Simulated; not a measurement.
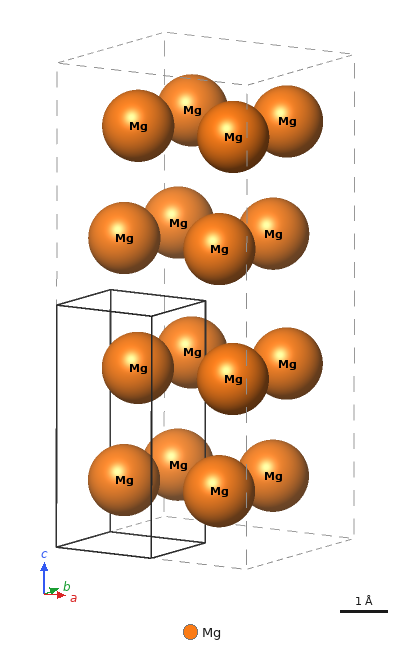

An orthographic spheres-only view of the structure, slightly off an axis. Shown are 2×2×2 repeats of the unit cell, one of them outlined in solid lines. Cell: a = 3.209 Å, b = 3.195 Å, c = 5.210 Å, α = 89.79°, β = 89.43°, γ = 119.57°.

The element is magnesium. Strictly the space group is P-1 (No. 2, within 0.01 Å). It is a distorted form of a primitive hexagonal structure, space group P6_3/mmc (No. 194) within 0.25 Å: hexagonal close-packed (Mg type). The cell holds two atoms. The neighbours of Mg are twelve Mg in an anticuboctahedral arrangement at about 3.2 Å.

The initial geometry was a structure as deposited in the Crystallography Open Database. The cell was then strained or its atoms displaced on purpose. It was run through an electronic-structure code as a DFT input.

Run time: the run behind this (2 atoms in its input) needed 12 s on one thread of Arm Neoverse V2. The host was shared, and the program was a development build.
